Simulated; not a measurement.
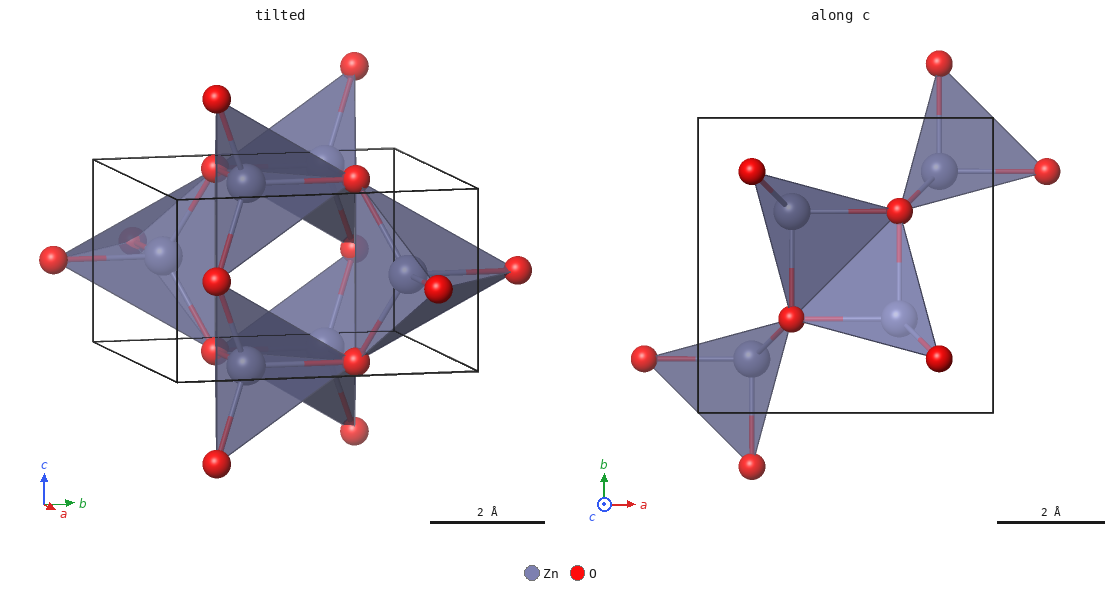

Figure: polyhedral view slightly off an axis and along the c axis. The lines enclose the conventional unit cell; boundary atoms appear with their images. Some atoms of the next cells are drawn as well.

ZnO, space group P4_2/mnm (No. 136), a = 5.513 Å, b = 5.513 Å, c = 3.249 Å, α = 90.00°, β = 90.00°, γ = 90.00°. It goes back to a structure listed in the Materials Project. Earlier steps of the study, as a rule a relaxation of our own, may have changed the cell and positions, so they can lie some per cent off the listed ones. It was the input of a calculation with the program.

This one geometry was computed with an electronic-structure code (DFT, plane waves, PAW) at four levels of theory: r2SCAN, PBE0, HSE06 and PBE. It was relaxed beforehand with r2SCAN.

Q: Which level gives the highest pressure at this volume, and what does that say about its equilibrium volume?

A: Highest: PBE (5.7 GPa), which points to the largest equilibrium volume. Lowest, with the smallest volume: r2SCAN (0.0 GPa). Levels within 0.5 GPa of each other can't be told apart.

Q: How does the band gap change with the level of theory?

A: PBE: a gap of 0.81 eV, direct; r2SCAN: a gap of 1.21 eV, direct; HSE06: a gap of 2.54 eV, direct; PBE0: a gap of 3.23 eV, direct.

Q: Collect the results in a table.

A:
| level | cutoff (eV) | k-mesh of the run's cell | gap (eV) | pressure (GPa) |
| --- | --- | --- | --- | --- |
| r2SCAN | 500 | 6×6×8 | 1.21 | 0.0 |
| PBE0 | 420 | 4×4×4 | 3.23 | 1.4 |
| HSE06 | 420 | 4×4×4 | 2.54 | 1.6 |
| PBE | 420 | 6×6×8 | 0.81 | 5.7 |

Gaps are taken on the k-mesh, the band path or extra points of each run.

Wall-clock times with 8 atoms in the input: PBE band structure, 6.2 s; r2SCAN single point, 15 s; PBE0 single point, 74 s; HSE06 single point, 76 s. They ran on 4 threads of Arm Neoverse V1. Launch command: `dft run input.yaml --threads 4 --pin off --max-ram 5529MiB --backend cpu --events-out ev --progress --plain --runs-dir out`. This isn't a like-for-like benchmark. The hosts were shared, and the program was a development build.
